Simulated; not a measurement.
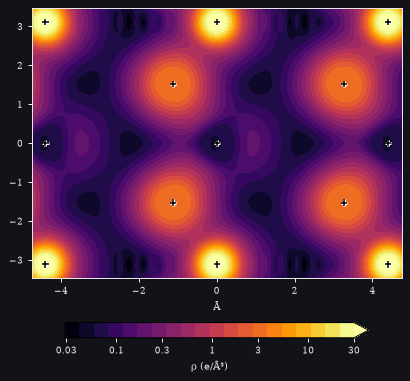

The valence pseudo-density on a plane through atoms (crosses mark nuclei in the plane).

Level of theory: DFT r2SCAN, scalar-relativistic, plane waves, PAW.

Candidates:
A. Al3GaN4, a = 4.40 Å, b = 4.40 Å, c = 8.80 Å, α = 90.00°, β = 90.00°, γ = 90.00°. Space group P-43m; a cell that goes back to a database of computed crystals (as listed there, or changed since), not necessarily the ambient phase.
B. Ti, a = 2.91 Å, b = 2.91 Å, c = 4.09 Å, α = 90.00°, β = 90.00°, γ = 89.99°. Space group I4/mmm; changed on purpose from its base cell (all atoms moved at random, sigma 0.25 A a component, cell strained at random, sigma 0.03; relaxed back); computed without spin polarisation.

### Which candidate gave the map?

Candidate A: Al3GaN4 on the (110) plane of the calculation cell, which holds Al, Ga and N. Al–N (1.89 Å): the density is about 0.69 e/Å³ at the midpoint. Ga–N (1.95 Å): ρ at the midpoint is about 0.74 e/Å³.

Wall time of the runs: r2SCAN single point (16 atoms), 19 s; r2SCAN cell relaxation (2 atoms), 3.9 min. They ran on 2 threads of Arm Neoverse V2. The times give a sense of scale, and aren't a controlled comparison. The hosts were shared with other jobs. The program was a development build.
